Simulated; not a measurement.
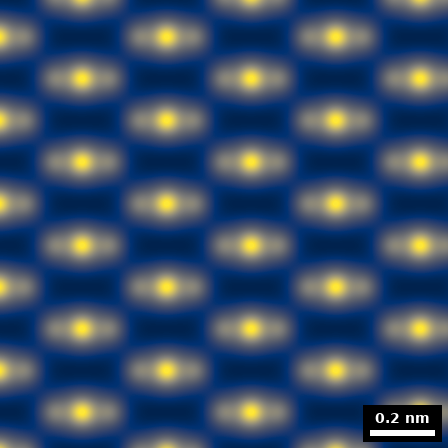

iDPC-like image of Li. Simulated as the projected potential of neutral atoms (B = 0.5 Å²) blurred by a 0.50 Å probe, the thin-sample limit of integrated differential phase contrast.

Q: Give the net of the columns and its spacings.

A: The pattern repeats on a centred rectangular net of 2.6 × 5.3 Å.

Q: What is the plane group of the image?

A: c2mm: perpendicular mirror lines on a centred net, with further twofold points between them.

The crystal is Li (P6_3/mmc, No. 194) seen along [201]. Structure: coordinates from a relaxation with DFT PBEsol, scalar-relativistic, plane waves, PAW.

The PBEsol cell relaxation behind this (4 atoms in its input) took 15 s of wall time on one thread (processor not recorded). The program was a development build.
